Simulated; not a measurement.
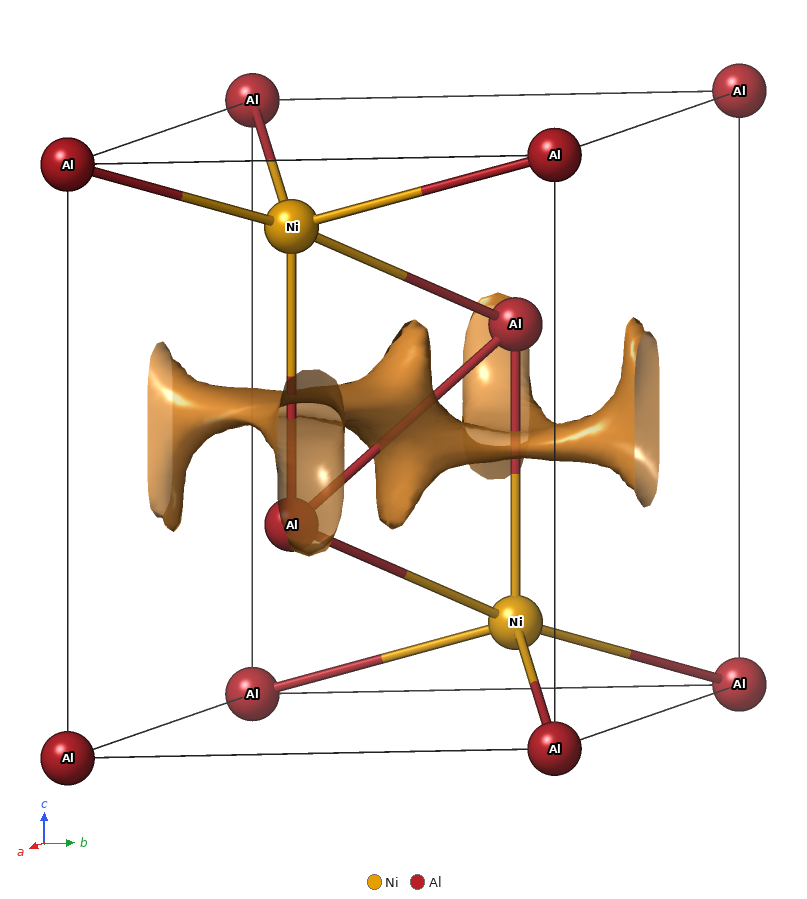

Al₃Ni₂. Isosurface of the electron localisation function at 0.65 (orange), seen slightly off an axis. Only the valence region is drawn (cores and ρ < 0.01 e/Å³ removed). Sticks mark near contacts.

Space group P-3m1; a cell that goes back to a database of computed crystals (as listed there, or changed since), not necessarily the ambient phase; the program warned that a starting moment wasn't kept; spin-polarised, but the moments vanished.

These are results of Kohn-Sham DFT of a periodic cell, LDA, built-in PAW, not measurements.

Core electrons are frozen (PAW), and the valence fields are smoothed inside the atomic spheres.

Identify the bonds, lone pairs and shells in this picture.

At this value the surface marks out sheets that run through the cell in two directions, counted in one cell of 5 atoms. Regions shared between cells count once.

Values along some short contacts:
Al–Ni (2.39 Å): the ELF is about 0.40 at the midpoint. Ni–Ni (2.68 Å): the ELF is about 0.30 at the midpoint.

Does the calculation make it a metal, or give it a gap?

It is metallic or semimetallic at this level of theory: no gap opens.

Cost: a run of the LDA cell relaxation behind this (5 atoms in its input) needed 66 s (wall time) on 2 threads of Arm Neoverse N1, with a peak memory of 0.45 GiB. Command: `dft run input.yaml --threads 2 --pin off --max-ram 5632MiB --backend cpu --events-out ev --progress --plain --runs-dir out`. The host was shared, and the program was a development build.
